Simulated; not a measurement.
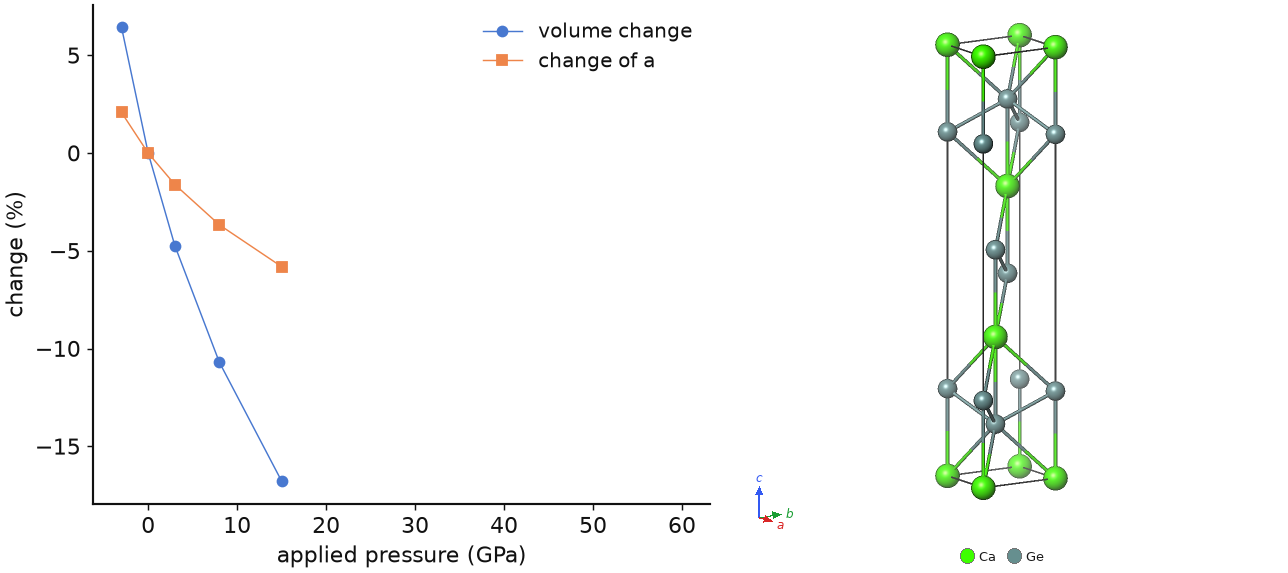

The picture above shows the volume change and change of a against applied pressure for CaGe₂, space group R-3m (No. 166). The conventional cell is drawn beside the plot.

Cell as given: a = 5.674 Å, b = 5.674 Å, c = 5.674 Å, α = 40.74°, β = 40.74°, γ = 40.74°; 3 atoms.

Method: volume, enthalpy and cell of a crystal along a series of hydrostatic pressures at zero temperature, keeping its symmetry; changes are against the given cell; the k mesh follows the cell and the gap; plane waves with PAW datasets, Γ-centred k mesh. Level: PBEsol, no spin polarisation.

- wave cutoff: 420 eV
- occupations: Gaussian
- k mesh at zero pressure: 12×12×12
- smearing width at zero pressure: 0.1 eV

The change of b equals the change of a; the change of c equals the change of a.

The points at applied pressure 30 GPa and 60 GPa are left out of the plot. What values does the calculation give there?

```csv
applied pressure (GPa),volume change (%),change of a (%)
30,-25.47,-8.85
60,-36.25,-9.80
```

Note: far from the equilibrium volume.

Timing: 7 timed runs behind this (inputs of 3 atoms) took 34 to 73 s of wall time each (median 55 s), on one thread (processor not recorded). Of these: PBEsol cell relaxation, 58 s. The program was a development build.
